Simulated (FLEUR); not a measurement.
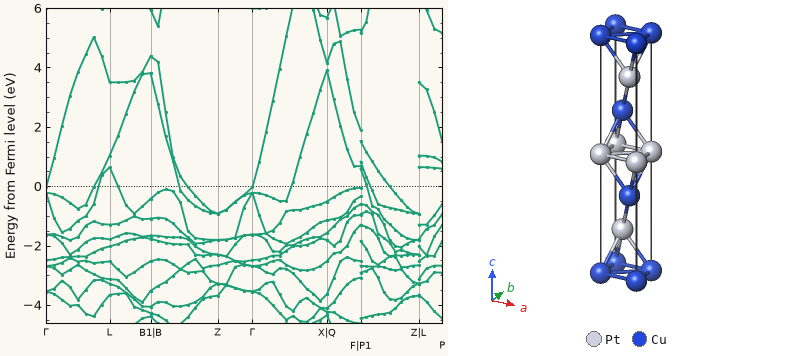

Band structure, beside the structure. Energies are counted from the Fermi level.

System: PtCu, space group R-3m (No. 166), 2 atoms in the primitive cell.

```cif
data_structure
_symmetry_space_group_name_H-M 'P 1'
_symmetry_Int_Tables_number 1
_cell_length_a 4.5266
_cell_length_b 4.5266
_cell_length_c 4.5266
_cell_angle_alpha 35.030
_cell_angle_beta 35.030
_cell_angle_gamma 35.030
_cell_volume 27.29
loop_
_atom_site_label
_atom_site_type_symbol
_atom_site_fract_x
_atom_site_fract_y
_atom_site_fract_z
_atom_site_occupancy
Pt1 Pt 0.50000 0.50000 0.50000 1
Cu1 Cu 0.00000 0.00000 0.00000 1
```

FLEUR; PBEsol, all-electron, no spin polarisation, no spin-orbit coupling, 11×11×11 k mesh, Fermi-Dirac smearing of 0.05 eV.

> Is there a gap at the Fermi level?

A metal: 3 bands cross the Fermi level along this path.

Spin-orbit coupling is left out, which matters for Pt. The k mesh is thin for a metal, so its Fermi level is uncertain. The cell comes from a database of computed structures, and whether it is the stable form of this composition wasn't checked. Bands are joined in order of energy, so crossings between the computed points show as kinks or gaps. In reduced coordinates of the cell that was run, L is (0.5, 0, 0), B1 is (0.5, 0.19, −0.19), B is (0.81, 0.5, 0.19), Z is (0.5, 0.5, 0.5), X is (0.345, 0, −0.345), Q is (0.655, 0.345, 0), F is (0.5, 0.5, 0), P1 is (0.655, 0.655, 0.19) and P is (0.81, 0.345, 0.345).

The PBEsol band structure behind this (2 atoms in its input) took 4.3 min of wall time on one thread of Arm Neoverse V2. Launch command: `inpgen -f crystal.txt -profile fastHighL; fleur_MPI; fleur_MPI (bands)`. The host was shared, so the time is rough.
